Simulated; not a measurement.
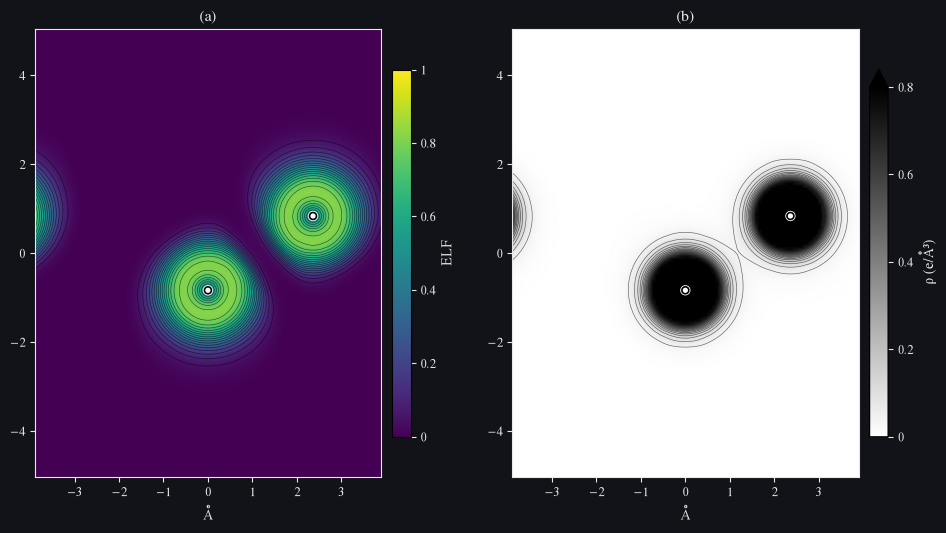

Figure 1: F (slab). (a) ELF; (b) valence charge density (pseudo) on the (110) plane of the calculation cell, a cut from vacuum to vacuum. Circles mark the nuclei in the plane (F).

Changed on purpose from its base cell (repeats removed: 3); not relaxed (largest force 0.6 eV/Å).

The calculation used an electronic-structure code, DFT r2SCAN, scalar-relativistic, plane waves, PAW.

The density is the valence pseudo-density of a PAW calculation; it isn't the true density close to the nuclei.

Input file:

```
crystal:
  lattice:
    - [4.0945504507, 0.0, 0.0]
    - [-2.0472752254, 3.5459847074, 0.0]
    - [0.0, 0.0, 16.6715932217]
  atoms:
    - { symbol: F, position: [0.6666666667, 0.3333333333, 0.4498670223] }
    - { symbol: F, position: [0.0, 0.0, 0.5501329777] }
basis:
  ecutwfc: 500
kpoints:
  mp_grid: { grid: [9, 9, 1] }
hamiltonian:
  xc: r2scan
scf:
  occupations: { method: gaussian, width: 0.05 }
  max_iter: 64
output:
  forces: true
  stress: true
  eigenvalues: true
  write_density: true
  write_potential: true
  elf: true
  volumetric_format: npy
efield:
  axis: 3
  dipole_correction: true
  ramp_width: 0.04
```

Run with:

```sh
dft run input.yaml --threads 1 --pin off --max-ram 3072MiB --backend cpu --events-out ev --progress --plain --runs-dir out
```

Describe what can be read from this map.

Answer. Atoms in the plane: F. F–F (2.90 Å): the density is about 0.04 e/Å³ at the midpoint; the ELF is about 0 at the midpoint (no localised pair shows between them). The density dies away to nearly zero in the vacuum.

The r2SCAN single point behind this (2 atoms in its input) took 11 s of wall time on one thread of Arm Neoverse V2, with a peak memory of 0.77 GiB. The host was shared, and the program was a development build.
